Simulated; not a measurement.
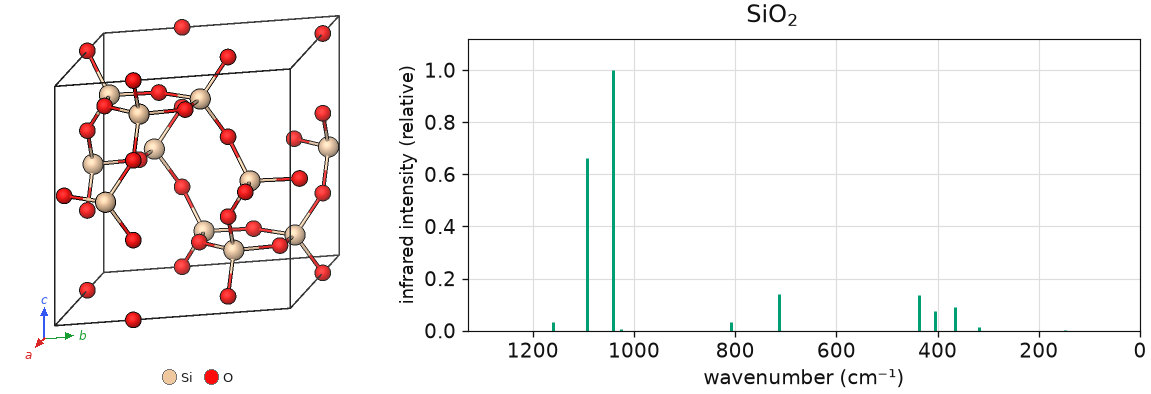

Infrared spectrum of the zone-centre phonons for SiO₂, space group R32 (No. 155). The spectrum is scaled to its strongest line. These are zero-field (TO) frequencies; inactive modes don't show. The conventional cell is drawn beside the plot.

The strongest infrared line is at 1041.4 cm⁻¹, followed by 1093.0 (66 % of it), 712.9 (14 % of it) and 437.1 (14 % of it).

How it was computed, with an electronic-structure code: infrared-active and silent optical phonons at the zone centre of an insulator with atoms at rest in the given cell, intensity summed over the level, zero macroscopic field, imaginary frequencies are negative; PAW. Level: LDA, no spin polarisation.

wave cutoff 420 eV; k mesh 6×6×6; occupations fixed; pressure 0 GPa.

Starting cell:
```
CELL_PARAMETERS angstrom
3.96199 2.28745 2.60652
-3.96199 2.28745 2.60652
0.00000 -4.57491 2.60652
ATOMIC_POSITIONS crystal
Si 0.71536 0.28464 0.50000
Si 0.50000 0.71536 0.28464
Si 0.28464 0.50000 0.71536
O 0.30902 0.69098 0.50000
O 0.50000 0.30902 0.69098
O 0.69098 0.50000 0.30902
O 0.00000 0.33348 0.66652
O 0.66652 0.00000 0.33348
O 0.33348 0.66652 0.00000
```

Input file:
```
crystal:
  lattice:
    - [3.9619877095, 2.2874546706, 2.6065188593]
    - [-3.9619877095, 2.2874546706, 2.6065188593]
    - [0.0, -4.5749093412, 2.6065188593]
  atoms:
    - { symbol: Si, position: [0.7153624008, 0.2846375992, 0.5] }
    - { symbol: Si, position: [0.5, 0.7153624008, 0.2846375992] }
    - { symbol: Si, position: [0.2846375992, 0.5, 0.7153624008] }
    - { symbol: O, position: [0.3090247473, 0.6909752527, 0.5] }
    - { symbol: O, position: [0.5, 0.3090247473, 0.6909752527] }
    - { symbol: O, position: [0.6909752527, 0.5, 0.3090247473] }
    - { symbol: O, position: [0.0, 0.3334793844, 0.6665206156] }
    - { symbol: O, position: [0.6665206156, 0.0, 0.3334793844] }
    - { symbol: O, position: [0.3334793844, 0.6665206156, 0.0] }
basis:
  ecutwfc: 420
kpoints:
  mp_grid: { grid: [6, 6, 6] }
hamiltonian:
  xc: lda
scf:
  occupations: { method: fixed }
output:
  eigenvalues: true
phonons:
  method: dfpt
  dielectric: true
  rigid_motions: translations
  eigenvectors: true
```

Command:
```bash
dft run input.yaml --threads 4 --pin off --max-ram 12288MiB --backend cpu --events-out ev --progress --plain --runs-dir out
```

Run time: the LDA phonon run behind this took 98 s of wall time on 4 threads of virtual AMD Turin (Zen 5), with a peak memory of 2.1 GiB. The host was shared with other jobs. The program was a development build.
